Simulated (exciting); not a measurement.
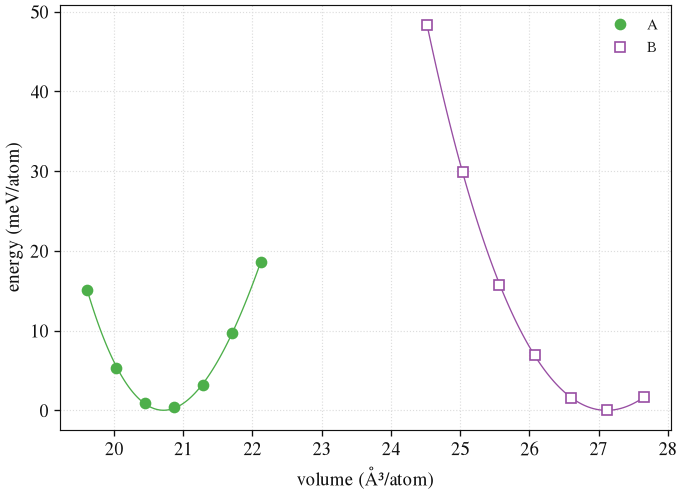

The figure compares two calculations of the energy against volume, each curve from its own zero. The first is for PbS, space group Fm-3m (No. 225).

The cell holds 2 atoms.

Method: all-electron LAPW DFT, no spin polarisation; energies at scaled volumes of the given cell, shape and fractions fixed, counted from the fit's minimum, third-order Birch-Murnaghan fit (exciting sodium). Level: PBE.

k mesh 8×8×8; occupations Fermi–Dirac; smearing width 0.05 eV; potentials all electron LAPW+lo, shipped species files; program settings rgkmax 7.5.

In the second, Pb is replaced by Cd on all its sites, which gives CdS in the same structure.

Which of A and B is the second calculation, and what did the change do?

Answer. A. The equilibrium volume falls from 27.12 to 20.72 Å³/atom (−24 %) and the bulk modulus rises from 51.3 to 72.7 GPa (+42 %).

For PbS, limits of the calculation: spin-orbit coupling left out, heavy elements.

V0 and the bulk modulus come from third-order Birch–Murnaghan fits.

Cost: 14 of the runs behind this (PBE equation of state; inputs of 2 atoms) needed 55 to 92 s of wall time each (median 68 s), on one thread of Arm Neoverse V1 or Arm Neoverse V2. Launch command: `OMP_NUM_THREADS=1 exciting_smp`. The hosts were shared, so the times are rough.
